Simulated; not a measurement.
## Geometry relaxation of Al$_{8}$Ni$_{8}$H (part 3 of 3)

The same run, continued: Al$_{8}$Ni$_{8}$H (slab, 17 atoms in the cell); DFT PBE+D3(BJ), scalar-relativistic, plane waves, PAW, no spin polarisation; cutoff 420 eV, 5×7×1 k-mesh, Gaussian smearing of 0.1 eV. The structure derives from an entry of the Crystallography Open Database. The input holds or restrains some coordinates.

Geometry of the input (Å; fractional positions):
```
5.7148  0.0000  0.0000
0.0000  4.0410  0.0000
0.0000  0.0000  25.0615
Al 0.0000  0.5000  0.3392
Al 0.5000  0.5000  0.3392
Ni 0.2500  0.0000  0.3392
Ni 0.7500  0.0000  0.3392
Al 0.0000  0.0000  0.4198
Al 0.5000  0.0000  0.4198
Ni 0.2500  0.5000  0.4198
Ni 0.7500  0.5000  0.4198
Al 0.0000  0.5000  0.5007
Al 0.5000  0.5000  0.5007
Ni 0.2500  0.0000  0.4994
Ni 0.7500  0.0000  0.4994
Al 0.0000  0.0000  0.5850
Al 0.5000  0.0000  0.5850
Ni 0.2500  0.5000  0.5778
Ni 0.7500  0.5000  0.5778
H  0.3750  0.2500  0.6209
```

Trajectory as extended XYZ (Å, eV, eV/Å), 9 frames, from step=1 to step=9
```
17
Lattice="5.7148 0.0000 0.0000 0.0000 4.0410 0.0000 0.0000 0.0000 25.0615" Properties=species:S:1:pos:R:3:forces:R:3 step=1 energy=-51044.61391
Al    0.0000    2.0205    8.5000    0.0266  -0.0103  -0.6042
Al    2.8574    2.0205    8.5000   -0.0209  -0.0115  -0.6150
Ni    1.4287    0.0000    8.5000    0.0035   0.0170   0.5273
Ni    4.2861    0.0000    8.5000   -0.0011  -0.0082   0.5507
Al    0.0000    0.0000   10.5205    0.0098   0.0087  -0.3780
Al    2.8574    0.0000   10.5205   -0.0113   0.0059  -0.3842
Ni    1.4287    2.0205   10.5205    0.0231   0.0701   0.3826
Ni    4.2861    2.0205   10.5205   -0.0249   0.0636   0.4078
Al    0.0000    2.0205   12.5490   -0.0137  -0.0099  -0.0440
Al    2.8574    2.0205   12.5490   -0.0068  -0.0416  -0.1752
Ni    1.4287    0.0000   12.5152   -0.0238  -0.1046   0.2366
Ni    4.2861    0.0000   12.5152   -0.1267   0.0493   0.1203
Al    0.0000    0.0000   14.6610   -0.2035  -0.1428  -0.1682
Al    2.8574    0.0000   14.6610    1.0507  -1.5954  -1.5819
Ni    1.4287    2.0205   14.4797    0.1665  -0.1765   0.3142
Ni    4.2861    2.0205   14.4797    0.2274   0.1548  -0.0241
H     2.1431    1.0103   15.5610   -1.0748   1.7315   1.4351
17
Lattice="5.7148 0.0000 0.0000 0.0000 4.0410 0.0000 0.0000 0.0000 25.0615" Properties=species:S:1:pos:R:3:forces:R:3 step=2 energy=-51044.84243
Al    0.0000    2.0205    8.5000    0.0291  -0.0114  -0.6035
Al    2.8574    2.0205    8.5000   -0.0239  -0.0133  -0.6120
Ni    1.4287    0.0000    8.5000    0.0033   0.0190   0.5255
Ni    4.2861    0.0000    8.5000   -0.0003  -0.0064   0.5456
Al    0.0000    0.0000   10.5205    0.0208  -0.0074  -0.3578
Al    2.8574    0.0000   10.5205   -0.0290  -0.0101  -0.3803
Ni    1.4287    2.0205   10.5205    0.0191   0.0659   0.3829
Ni    4.2861    2.0205   10.5205   -0.0183   0.0602   0.4115
Al    0.0054    2.0073   12.5499   -0.0221  -0.0076  -0.0546
Al    2.8560    2.0061   12.5463   -0.0020  -0.0217  -0.1283
Ni    1.4286   -0.0171   12.5255   -0.0003  -0.0883   0.1991
Ni    4.2815   -0.0102   12.5159   -0.0729   0.0265   0.0879
Al   -0.0069   -0.0220   14.6479   -0.0803  -0.0593  -0.0744
Al    2.8675   -0.0177   14.6500    0.3739  -0.7380  -0.7988
Ni    1.4373    2.0019   14.4990    0.1850  -0.1853   0.2567
Ni    4.2992    2.0091   14.4737    0.0981   0.0868   0.0054
H     2.1532    1.0819   15.6461   -0.4803   0.8904   0.5950
17
Lattice="5.7148 0.0000 0.0000 0.0000 4.0410 0.0000 0.0000 0.0000 25.0615" Properties=species:S:1:pos:R:3:forces:R:3 step=3 energy=-51044.94354
Al    0.0000    2.0205    8.5000    0.0272  -0.0127  -0.6041
Al    2.8574    2.0205    8.5000   -0.0252  -0.0151  -0.6063
Ni    1.4287    0.0000    8.5000    0.0042   0.0206   0.5245
Ni    4.2861    0.0000    8.5000    0.0023   0.0009   0.5302
Al    0.0000    0.0000   10.5205    0.0334  -0.0382  -0.2506
Al    2.8574    0.0000   10.5205   -0.0833  -0.0433  -0.3253
Ni    1.4287    2.0205   10.5205   -0.0201   0.0561   0.3742
Ni    4.2861    2.0205   10.5205    0.0070   0.0434   0.4130
Al    0.0145    1.9819   12.5555    0.0031  -0.0240  -0.0537
Al    2.8519    1.9809   12.5270   -0.0084  -0.0080   0.0711
Ni    1.4199   -0.0602   12.5753    0.0471   0.0237  -0.1546
Ni    4.2622   -0.0256   12.5292    0.1216  -0.0305   0.0006
Al   -0.0131   -0.0562   14.6481    0.0169   0.0796   0.0510
Al    2.8490   -0.0442   14.6085    0.2629  -0.3074  -0.1506
Ni    1.4824    1.9574   14.5631   -0.2157   0.1411  -0.4037
Ni    4.3336    2.0050   14.4579   -0.2502  -0.1075   0.1267
H     2.2789    1.2333   15.6818    0.0765   0.2225   0.4581
17
Lattice="5.7148 0.0000 0.0000 0.0000 4.0410 0.0000 0.0000 0.0000 25.0615" Properties=species:S:1:pos:R:3:forces:R:3 step=4 energy=-51045.00222
Al    0.0000    2.0205    8.5000    0.0251  -0.0124  -0.6011
Al    2.8574    2.0205    8.5000   -0.0220  -0.0153  -0.6040
Ni    1.4287    0.0000    8.5000    0.0043   0.0201   0.5210
Ni    4.2861    0.0000    8.5000   -0.0013   0.0049   0.5307
Al    0.0000    0.0000   10.5205    0.0342  -0.0539  -0.2690
Al    2.8574    0.0000   10.5205   -0.0524  -0.0568  -0.3286
Ni    1.4287    2.0205   10.5205   -0.0062   0.0463   0.3671
Ni    4.2861    2.0205   10.5205    0.0068   0.0382   0.4022
Al    0.0116    1.9706   12.5525   -0.0345   0.0125   0.0312
Al    2.8530    1.9704   12.5273    0.0340   0.0051  -0.0040
Ni    1.4278   -0.0693   12.5646   -0.0126   0.0471  -0.0461
Ni    4.2745   -0.0387   12.5336    0.0322  -0.0285  -0.0080
Al   -0.0141   -0.0572   14.6546    0.0545  -0.0089   0.0066
Al    2.8566   -0.0544   14.6074    0.0341  -0.0501   0.0181
Ni    1.4804    1.9547   14.5417   -0.0397   0.0369  -0.0512
Ni    4.3078    1.9871   14.4751   -0.1704  -0.0595   0.1032
H     2.3954    1.3856   15.7116    0.1141   0.0745  -0.0683
17
Lattice="5.7148 0.0000 0.0000 0.0000 4.0410 0.0000 0.0000 0.0000 25.0615" Properties=species:S:1:pos:R:3:forces:R:3 step=5 energy=-51045.04877
Al    0.0000    2.0205    8.5000    0.0177  -0.0118  -0.5999
Al    2.8574    2.0205    8.5000   -0.0162  -0.0139  -0.6023
Ni    1.4287    0.0000    8.5000    0.0051   0.0183   0.5258
Ni    4.2861    0.0000    8.5000   -0.0046   0.0085   0.5306
Al    0.0000    0.0000   10.5205    0.0209  -0.0603  -0.2620
Al    2.8574    0.0000   10.5205   -0.0445  -0.0665  -0.3255
Ni    1.4287    2.0205   10.5205   -0.0229   0.0346   0.3840
Ni    4.2861    2.0205   10.5205    0.0083   0.0320   0.3970
Al    0.0012    1.9653   12.5589   -0.0141   0.0137   0.0360
Al    2.8523    1.9645   12.5250    0.0193   0.0124  -0.0270
Ni    1.4248   -0.0711   12.5611   -0.0079   0.0479  -0.0379
Ni    4.2758   -0.0488   12.5385   -0.0013  -0.0188  -0.0080
Al   -0.0162   -0.0678   14.6590    0.0518  -0.0055  -0.0025
Al    2.8544   -0.0687   14.6058   -0.0336   0.0364   0.0180
Ni    1.4747    1.9520   14.5329    0.0056   0.0005   0.0374
Ni    4.2804    1.9699   14.4951   -0.1963  -0.0661   0.1513
H     2.5390    1.5098   15.6648    0.2129   0.0385  -0.2147
17
Lattice="5.7148 0.0000 0.0000 0.0000 4.0410 0.0000 0.0000 0.0000 25.0615" Properties=species:S:1:pos:R:3:forces:R:3 step=6 energy=-51045.11724
Al    0.0000    2.0205    8.5000    0.0083  -0.0112  -0.6004
Al    2.8574    2.0205    8.5000   -0.0095  -0.0120  -0.6011
Ni    1.4287    0.0000    8.5000    0.0070   0.0164   0.5343
Ni    4.2861    0.0000    8.5000   -0.0070   0.0111   0.5328
Al    0.0000    0.0000   10.5205    0.0038  -0.0625  -0.2430
Al    2.8574    0.0000   10.5205   -0.0433  -0.0726  -0.3229
Ni    1.4287    2.0205   10.5205   -0.0490   0.0245   0.3987
Ni    4.2861    2.0205   10.5205    0.0150   0.0246   0.4000
Al   -0.0067    1.9627   12.5681    0.0126   0.0090   0.0279
Al    2.8503    1.9616   12.5219    0.0014   0.0188  -0.0107
Ni    1.4202   -0.0707   12.5605    0.0135   0.0473  -0.0672
Ni    4.2721   -0.0549   12.5435    0.0149  -0.0176  -0.0148
Al   -0.0195   -0.0778   14.6615    0.0610   0.0251   0.0076
Al    2.8477   -0.0776   14.6028   -0.0150   0.0405   0.0029
Ni    1.4729    1.9486   14.5370   -0.0512  -0.0068  -0.0169
Ni    4.2583    1.9579   14.5155   -0.2406  -0.0745   0.1663
H     2.6888    1.6068   15.5860    0.2781   0.0399  -0.1933
17
Lattice="5.7148 0.0000 0.0000 0.0000 4.0410 0.0000 0.0000 0.0000 25.0615" Properties=species:S:1:pos:R:3:forces:R:3 step=7 energy=-51045.16506
Al    0.0000    2.0205    8.5000    0.0010  -0.0103  -0.6035
Al    2.8574    2.0205    8.5000   -0.0034  -0.0098  -0.6019
Ni    1.4287    0.0000    8.5000    0.0090   0.0140   0.5401
Ni    4.2861    0.0000    8.5000   -0.0085   0.0122   0.5359
Al    0.0000    0.0000   10.5205   -0.0040  -0.0600  -0.2474
Al    2.8574    0.0000   10.5205   -0.0318  -0.0729  -0.3430
Ni    1.4287    2.0205   10.5205   -0.0664   0.0156   0.3964
Ni    4.2861    2.0205   10.5205    0.0336   0.0162   0.3928
Al   -0.0076    1.9643   12.5739    0.0424   0.0035  -0.0113
Al    2.8519    1.9634   12.5156   -0.0083   0.0206   0.0157
Ni    1.4210   -0.0650   12.5542    0.0333   0.0383  -0.0749
Ni    4.2732   -0.0568   12.5443    0.0429  -0.0086  -0.0268
Al   -0.0137   -0.0809   14.6577    0.0690   0.0590   0.0320
Al    2.8516   -0.0797   14.5928    0.0044   0.0551   0.0211
Ni    1.4760    1.9499   14.5364   -0.0880  -0.0237  -0.0593
Ni    4.2498    1.9533   14.5253   -0.1214  -0.0509   0.0495
H     2.8301    1.7058   15.4981    0.0952   0.0017  -0.0150
17
Lattice="5.7148 0.0000 0.0000 0.0000 4.0410 0.0000 0.0000 0.0000 25.0615" Properties=species:S:1:pos:R:3:forces:R:3 step=8 energy=-51045.17136
Al    0.0000    2.0205    8.5000    0.0000  -0.0065  -0.6036
Al    2.8574    2.0205    8.5000    0.0002  -0.0059  -0.6025
Ni    1.4287    0.0000    8.5000    0.0098   0.0079   0.5361
Ni    4.2861    0.0000    8.5000   -0.0098   0.0080   0.5369
Al    0.0000    0.0000   10.5205   -0.0012  -0.0308  -0.2809
Al    2.8574    0.0000   10.5205    0.0039  -0.0366  -0.3685
Ni    1.4287    2.0205   10.5205   -0.0475   0.0151   0.3854
Ni    4.2861    2.0205   10.5205    0.0488   0.0148   0.3868
Al    0.0003    1.9907   12.5710   -0.0050   0.0027  -0.0004
Al    2.8574    1.9914   12.5151    0.0052  -0.0019  -0.0071
Ni    1.4312   -0.0323   12.5391   -0.0069   0.0050   0.0119
Ni    4.2854   -0.0322   12.5411   -0.0086   0.0044   0.0014
Al   -0.0006   -0.0409   14.6604    0.0003  -0.0030  -0.0078
Al    2.8557   -0.0414   14.5902    0.0089  -0.0086  -0.0060
Ni    1.4708    1.9834   14.5255   -0.0011   0.0154   0.0148
Ni    4.2427    1.9844   14.5272    0.0016   0.0100   0.0038
H     2.8562    1.7442   15.4888    0.0016   0.0092  -0.0005
17
Lattice="5.7148 0.0000 0.0000 0.0000 4.0410 0.0000 0.0000 0.0000 25.0615" Properties=species:S:1:pos:R:3:forces:R:3 step=9 energy=-51045.17136
Al    0.0000    2.0205    8.5000   -0.0001  -0.0065  -0.6037
Al    2.8574    2.0205    8.5000    0.0002  -0.0059  -0.6025
Ni    1.4287    0.0000    8.5000    0.0098   0.0078   0.5360
Ni    4.2861    0.0000    8.5000   -0.0099   0.0079   0.5369
Al    0.0000    0.0000   10.5205   -0.0014  -0.0307  -0.2808
Al    2.8574    0.0000   10.5205    0.0040  -0.0365  -0.3684
Ni    1.4287    2.0205   10.5205   -0.0475   0.0149   0.3854
Ni    4.2861    2.0205   10.5205    0.0489   0.0146   0.3868
Al    0.0003    1.9907   12.5710   -0.0050   0.0026  -0.0004
Al    2.8574    1.9914   12.5151    0.0052  -0.0020  -0.0070
Ni    1.4312   -0.0323   12.5391   -0.0070   0.0053   0.0120
Ni    4.2854   -0.0322   12.5411   -0.0086   0.0046   0.0011
Al   -0.0006   -0.0409   14.6604    0.0003  -0.0031  -0.0078
Al    2.8557   -0.0414   14.5902    0.0089  -0.0087  -0.0060
Ni    1.4708    1.9834   14.5255   -0.0010   0.0159   0.0148
Ni    4.2427    1.9844   14.5272    0.0015   0.0105   0.0042
H     2.8562    1.7442   15.4888    0.0016   0.0092  -0.0005
```

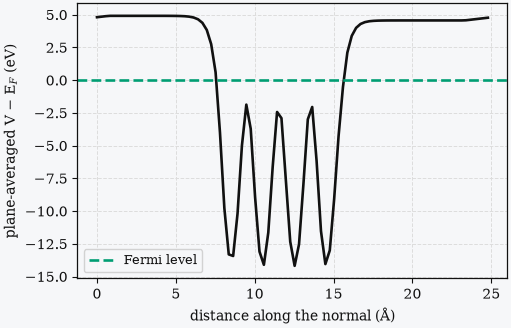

Fig. 1: Plane average of the electrostatic potential energy of an electron across the cell, from the Fermi level. The vacuum level lies 4.57 eV above the Fermi level on the upper side and 4.92 eV on the lower.

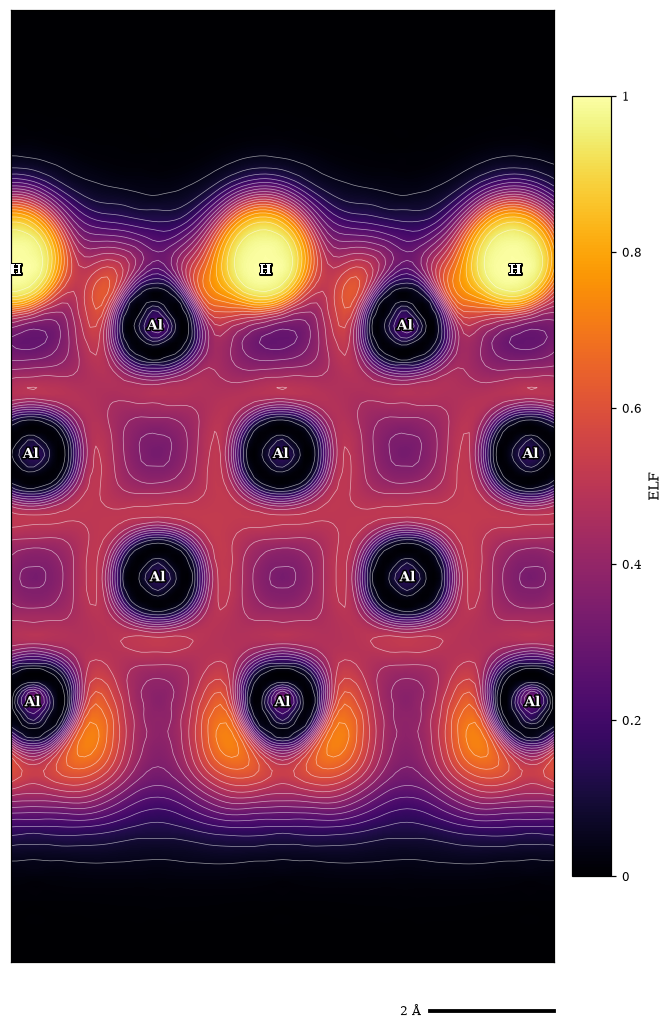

Fig. 2: ELF on the (100) plane of the calculation cell, a cut from vacuum to vacuum. The section cuts through Al and H sites. The fields are those of the smooth PAW valence density.

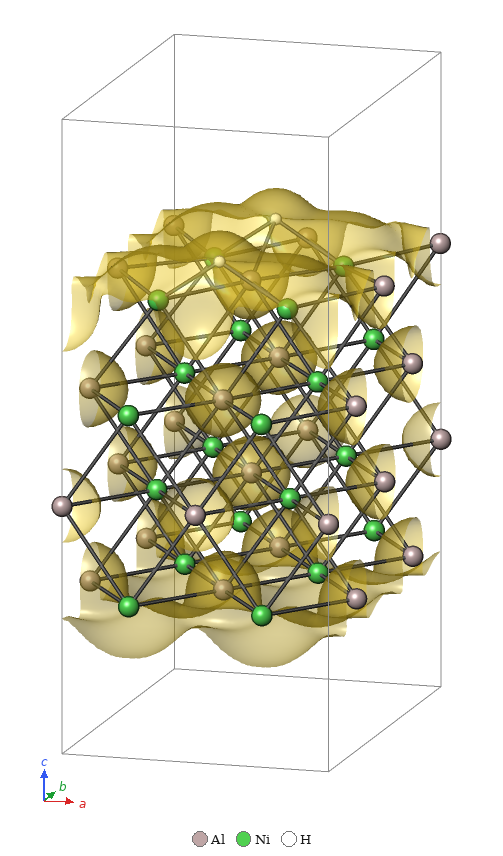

Fig. 3: Isosurface of the valence pseudo-density at 0.2 e/Å³ (yellow), seen slightly off an axis. Sticks mark near contacts. At this value the density is joined into sheets; it holds about 95 % of the electrons treated as valence (semicore included). On the grid the lowest density along these lines, outside the cores, is 0.53 e/Å³ (Ni–H, 1.70 Å), 0.26 e/Å³ (Al–H, 2.00 Å), 0.27 e/Å³ (Al–Ni, 2.44 Å) and 0.25 e/Å³ (Al–Ni, 2.50 Å).

Timing: the PBE+D3(BJ) relaxation behind this (17 atoms in its input) took 15 min of wall time on 2 threads of Arm Neoverse V1, with a peak memory of 1.5 GiB. Command: `dft run input.yaml --threads 2 --pin off --max-ram 5120MiB --backend cpu --events-out ev --progress --plain --runs-dir out`. The host was shared, and the program was a development build.
